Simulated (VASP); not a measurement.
# WN$_{2}$: single-point calculation (part 1 of 2)

WN$_{2}$ (R-3m, 3 atoms in the cell), computed with Kohn-Sham DFT of a periodic cell, LDA, spin-orbit coupling, VASP PAW LDA potentials, recommended, no spin polarisation (VASP 6.6.1).

The structure derives from an entry of the Crystallography Open Database. It belongs to a series of runs on one base structure; here: grid = ENCUT=400 k=3x3x3 EDIFF=1e-07 PREC=Accurate LASPH=True LREAL=False SIGMA=0.02.

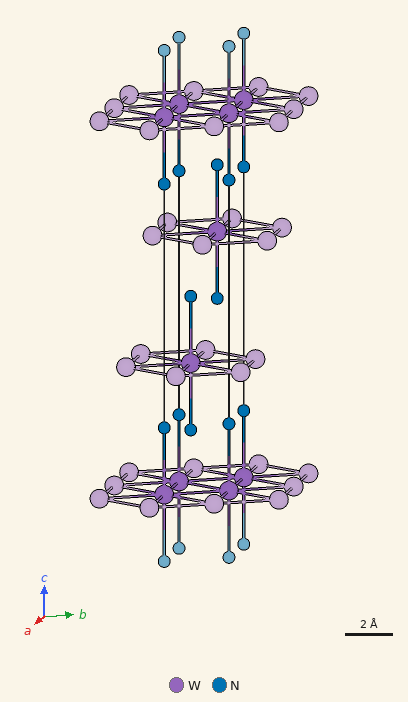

*The structure as given in the input (ball-and-stick view of the cell 3 times as large as that of the calculation, set on its symmetry axes, seen slightly off an axis; neighbours outside the cell are drawn fainter).*

## INCAR
```
SYSTEM = WN2
PREC = Accurate
ENCUT = 400
EDIFF = 1E-7
ISMEAR = 0
SIGMA = 0.02
LREAL = .False.
LASPH = .True.
NELM = 100
ALGO = Normal
ISIF = 2
LWAVE = .False.
LCHARG = .False.
LNONCOLLINEAR = .True.
MAGMOM = 0 0 0 0 0 0 0 0 0
LORBIT = 11
LSORBIT = .True.
GGA_COMPAT = .False.
LMAXMIX = 4
NBANDS = 40
```

## KPOINTS
```
Automatic mesh
0
Gamma
  3 3 3
  0 0 0
```

## POSCAR
```
WN2
1.0
    1.4450000000      0.8342711390      5.4666666667
   -1.4450000000      0.8342711390      5.4666666667
    0.0000000000     -1.6685422780      5.4666666667
W N
1 2
Direct
    0.0000000000      0.0000000000      0.0000000000
    0.8230000000      0.8230000000      0.8230000000
    0.1770000000      0.1770000000      0.1770000000
```

Run on 1 thread of Intel Xeon (Granite Rapids), 64 GiB of memory available, shared host.

Command:
```bash
cat potpaw_LDA.64/W_sv/POTCAR potpaw_LDA.64/N/POTCAR > POTCAR
mpirun -np 1 vasp_ncl > vasp.out
```

## OSZICAR
```
N       E                     dE             d eps       ncg     rms          rms(c)
DAV:   1     0.202771481511E+03    0.20277E+03   -0.10495E+04   488   0.106E+03
DAV:   2    -0.134446189921E+02   -0.21622E+03   -0.20302E+03   560   0.340E+02
DAV:   3    -0.258042276785E+02   -0.12360E+02   -0.11792E+02   560   0.825E+01
DAV:   4    -0.259849206382E+02   -0.18069E+00   -0.17934E+00   528   0.102E+01
DAV:   5    -0.259865146581E+02   -0.15940E-02   -0.15939E-02   552   0.102E+00    0.119E+01
DAV:   6    -0.258615894203E+02    0.12493E+00   -0.18101E+00   544   0.142E+01    0.735E+00
DAV:   7    -0.248806726936E+02    0.98092E+00   -0.38632E+00   552   0.849E+00    0.360E+00
DAV:   8    -0.247117556431E+02    0.16892E+00   -0.25039E-01   520   0.342E+00    0.111E+00
DAV:   9    -0.247058719625E+02    0.58837E-02   -0.19025E-02   544   0.831E-01    0.477E-01
DAV:  10    -0.247049575212E+02    0.91444E-03   -0.76474E-04   536   0.244E-01    0.219E-01
DAV:  11    -0.247047130571E+02    0.24446E-03   -0.60788E-04   552   0.249E-01    0.546E-02
DAV:  12    -0.247046914932E+02    0.21564E-04   -0.91903E-05   536   0.778E-02    0.339E-02
DAV:  13    -0.247046788962E+02    0.12597E-04   -0.10592E-05   504   0.220E-02    0.178E-02
DAV:  14    -0.247046773275E+02    0.15687E-05   -0.33379E-06   552   0.132E-02    0.342E-03
DAV:  15    -0.247046773266E+02    0.83855E-09   -0.29616E-07   464   0.366E-03
   1 F= -.24704677E+02 E0= -.24703807E+02  d E =-.174145E-02  mag=    -0.0000     0.0000     0.0000
```

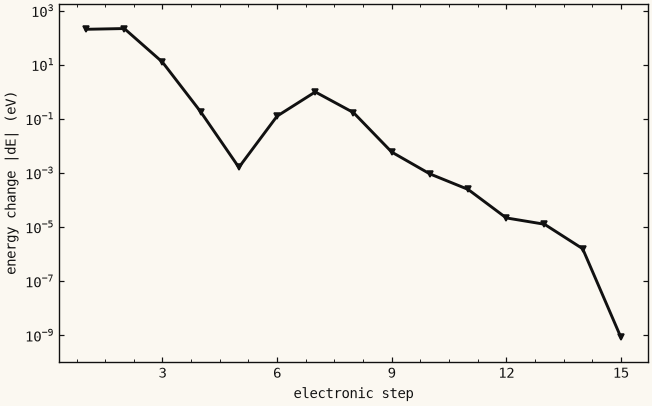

*Convergence of the self-consistent field: energy change |dE| against the electronic step.*

It takes 15 electronic steps. The density is held fixed in the first few steps, and dE rises again when its update begins.

## Parts of OUTCAR
```
SYSTEM = WN2
   PREC = Accurate
   ENCUT = 400
   EDIFF = 1E-7
   ISMEAR = 0
   LREAL = .False.
   LASPH = .True.
   NELM = 100
   ISIF = 2
   LNONCOLLINEAR = .True.
   LORBIT = 11
   LSORBIT = .True.

 Found      6 irreducible k-points:

 Following reciprocal coordinates:
            Coordinates               Weight
  0.000000  0.000000  0.000000      1.000000
  0.333333 -0.000000 -0.000000      6.000000
  0.333333  0.333333 -0.000000      6.000000
 -0.333333  0.333333  0.000000      6.000000
  0.333333  0.333333  0.333333      2.000000
 -0.333333  0.333333  0.333333      6.000000
   k-points           NKPTS =      6   k-points in BZ     NKDIM =      6   number of bands    NBANDS=     40
   number of dos      NEDOS =    301   number of ions     NIONS =      3
   total plane-waves  NPLWV =  64000
   dimension x,y,z NGX =    40 NGY =   40 NGZ =   40
   dimension x,y,z NGXF=    80 NGYF=   80 NGZF=   80
   ions per type =               1   2
   NGX,Y,Z   is equivalent  to a cutoff of  11.63, 11.63, 11.63 a.u.
   NGXF,Y,Z  is equivalent  to a cutoff of  23.27, 23.27, 23.27 a.u.
 SYSTEM =  WN2
   PREC   = accura    normal or accurate (medium, high low for compatibility)
   ISTART =      0    job   : 0-new  1-cont  2-samecut
   ICHARG =      2    charge: 1-file 2-atom 10-const
   ISPIN  =      1    spin polarized calculation?
   LNONCOLLINEAR =      T non collinear calculations
   LSORBIT =      T    spin-orbit coupling
   LASPH  =      T    aspherical Exc in radial PAW
   ENCUT  =  400.0 eV  29.40 Ry    5.42 a.u.   9.32  9.32  9.32*2*pi/ulx,y,z
   NELM   =    100;   NELMIN=  2; NELMDL= -5     # of ELM steps
   EDIFF  = 0.1E-06   stopping-criterion for ELM
   LREAL  =      F    real-space projection
   EDIFFG = 0.1E-05   stopping-criterion for IOM
   NSW    =      0    number of steps for IOM
   IBRION =     -1    ionic relax: 0-MD 1-quasi-New 2-CG
   NFREE  =      0    steps in history (QN), initial steepest desc. (CG)
   ISIF   =      2    stress and relaxation
   ISYM   =      2    0-nonsym 1-usesym 2-fastsym
   POTIM  = 0.5000    time-step for ionic-motion
   TEBEG  =    0.0;   TEEND  =   0.0 temperature during run
   PSTRESS=    0.0 pullay stress
   NELECT =      24.0000    total number of electrons
   NUPDOWN=      -1.0000    fix difference up-down
   EMIN   =  10.00;   EMAX   =-10.00  energy-range for DOS
   EFERMI =   0.00;   METHOD = LEGACY
   ISMEAR =     0;   SIGMA  =   0.02  broadening in eV -4-tet -1-fermi 0-gaus
   EFERMI_NEDOS =   21; number of points for ismear=-14 and -15
   IALGO  =     38    algorithm
   IMIX   =      4    mixing-type and parameters
     AMIX     =   0.40;   BMIX     =  1.00
     AMIX_MAG =   1.60;   BMIX_MAG =  1.00
  volume/ion in A,a.u.               =      13.18        88.95
  Fermi-wavevector in a.u.,A,eV,Ry     =   1.386103  2.619355 26.140635  1.921282
  Thomas-Fermi vector in A             =   2.510451
   LORBIT       =     11    0 simple, 1 ext, 2 COOP (PROOUT), +10 PAW based schemes
   GGA     = CA    functional components
   LHFCALC =     F    Hartree Fock is set to
   AEXX    =    0.0000 exact exchange contribution
   IVDW    =     0    specifies the selected vdW correction
   LEPSILON=     F    determine dielectric tensor
   LRPA    =     F    only Hartree local field effects (RPA)
 Gauss-broadening in eV      SIGMA  =   0.02
  energy-cutoff  :      400.00
  volume of cell :       39.54
 maximum number of plane-waves:      1474
 NGX is ok and might be reduce to    40
   NGX = 19   NGY = 19   NGZ = 19

 number of electron      24.0000002 magnetization      -0.0000000      0.0000000      0.0000000

 number of electron      24.0000002 magnetization       0.0000000      0.0000000      0.0000000

 number of electron      24.0000002 magnetization      -0.0000000      0.0000000     -0.0000000

 Free energy of the ion-electron system (eV)
  ---------------------------------------------------
  ext. energy  EPLUGINS =         0.00000000
  ---------------------------------------------------
  free energy    TOTEN  =       -24.70467733 eV

  energy without entropy =      -24.70293588  energy(sigma->0) =      -24.70380660

 E-fermi :   5.8116     XC(G=0): -11.8538     alpha+bet :-11.7343

 val. band max:        5.8031083740   @ k =   0.3333   0.3333   0.3333
 cond. band min:       5.8305034206   @ k =  -0.3333   0.3333   0.3333
 fundamental gap:      0.0273950466
 Fermi energy:         5.8115945636

 k-point     1 :       0.0000    0.0000    0.0000
  band No.  band energies     occupation
      1     -68.0529      1.00000
      2     -68.0529      1.00000
      3     -38.2118      1.00000
      4     -38.2118      1.00000
      5     -29.5814      1.00000
      6     -29.5814      1.00000
      7     -29.0677      1.00000
      8     -29.0677      1.00000
      9     -13.9828      1.00000
     10     -13.9828      1.00000
     11      -2.0325      1.00000
     12      -2.0325      1.00000
     13      -0.4281      1.00000
     14      -0.4281      1.00000
     15       0.7124      1.00000
     16       0.7124      1.00000
     17       0.7263      1.00000
     18       0.7263      1.00000
     19       1.7691      1.00000
     20       1.7691      1.00000
     21       4.9404      1.00000
     22       4.9404      1.00000
     23       5.2176      1.00000
     24       5.2176      1.00000
     25       5.8823      0.00000
     26       5.8823      0.00000
     27       7.8853      0.00000
     28       7.8853      0.00000
     29       8.1611      0.00000
     30       8.1611      0.00000
     31       8.1774      0.00000
     32       8.1774      0.00000
     33       8.2197      0.00000
     34       8.2197      0.00000
     35       8.5787      0.00000
     36       8.5787      0.00000

 k-point     2 :       0.3333   -0.0000   -0.0000
  band No.  band energies     occupation
      1     -68.0087      1.00000
      2     -68.0087      1.00000
      3     -38.3347      1.00000
      4     -38.3347      1.00000
      5     -29.7710      1.00000
      6     -29.7710      1.00000
      7     -29.4123      1.00000
      8     -29.4123      1.00000
      9     -12.2121      1.00000
     10     -12.2121      1.00000
     11      -6.2581      1.00000
     12      -6.2581      1.00000
     13      -0.6944      1.00000
     14      -0.6944      1.00000
     15       0.0019      1.00000
     16       0.0019      1.00000
     17       1.9555      1.00000
     18       1.9555      1.00000
     19       3.7867      1.00000
     20       3.7867      1.00000
     21       4.7371      1.00000
     22       4.7371      1.00000
     23       5.7558      0.99996
     24       5.7558      0.99996
     25       6.2021      0.00000
     26       6.2021      0.00000
     27       6.6896      0.00000
     28       6.6896      0.00000
     29       7.6649      0.00000
     30       7.6649      0.00000
     31       8.7967      0.00000
     32       8.7967      0.00000
     33      10.3658      0.00000
     34      10.3658      0.00000
     35      10.9106      0.00000
     36      10.9106      0.00000

 k-point     3 :       0.3333    0.3333   -0.0000
  band No.  band energies     occupation
      1     -68.0087      1.00000
      2     -68.0087      1.00000
      3     -38.3347      1.00000
      4     -38.3347      1.00000
      5     -29.7711      1.00000
      6     -29.7711      1.00000
      7     -29.4123      1.00000
      8     -29.4123      1.00000
      9     -12.1993      1.00000
     10     -12.1993      1.00000
     11      -6.2690      1.00000
     12      -6.2690      1.00000
     13      -0.6770      1.00000
     14      -0.6770      1.00000
     15      -0.3039      1.00000
     16      -0.3039      1.00000
     17       2.2428      1.00000
     18       2.2428      1.00000
     19       4.2408      1.00000
     20       4.2408      1.00000
     21       4.2850      1.00000
     22       4.2850      1.00000
     23       5.4093      1.00000
     24       5.4093      1.00000
     25       6.5468      0.00000
     26       6.5468      0.00000
     27       7.0859      0.00000
     28       7.0859      0.00000
     29       7.5946      0.00000
     30       7.5946      0.00000
     31       8.8143      0.00000
     32       8.8143      0.00000
     33      10.3733      0.00000
     34      10.3733      0.00000
     35      10.9573      0.00000
     36      10.9573      0.00000
```
